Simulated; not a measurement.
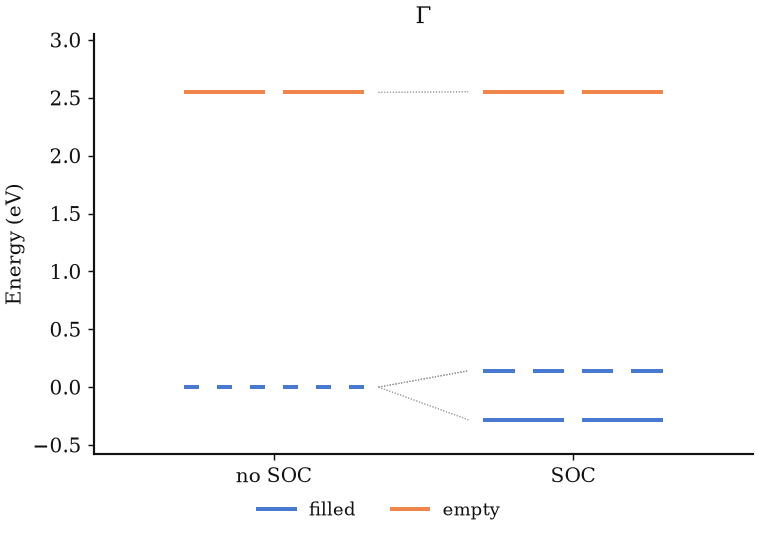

Levels at Γ, each bar one state with spin counted. Zero is the valence top without spin-orbit coupling, and the two sets are aligned on the mean of the six top valence states at Γ.

System: rocksalt MgSe, space group Fm-3m (No. 225), 2 atoms in the primitive cell; cubic a = 5.467 Å. Run without spin-orbit coupling: PBE, built-in PAW set, 10×10×10 k mesh, 420 eV cutoff, Fermi-Dirac smearing of 0.01 eV. Run with it: PBE, built-in PAW set, 10×10×10 k mesh, 420 eV cutoff, Fermi-Dirac smearing of 0.01 eV. Neither carries moments.

How does spin-orbit coupling split the valence top at Γ?

The threefold valence top at Γ (six states with spin) splits into a fourfold level on top and a twofold one 0.42 eV below it, the split-off level.

What happens to the direct gaps?

The vertical gap goes from 2.55 to 2.41 eV at Γ. A third of the splitting is 0.14 eV, which accounts for the change at Γ: the fourfold level rises by about that much.

And the smallest gap over all k points computed?

It narrows from 1.81 eV (valence top at Γ, conduction bottom at X) to 1.67 eV.

LDA, GGA and most meta-GGA functionals understate gaps.

Of two timed runs behind this (inputs of 2 atoms), the shorter took 3.8 s of wall time and the longer 20 s, on one thread (processor not recorded). The program was a development build.
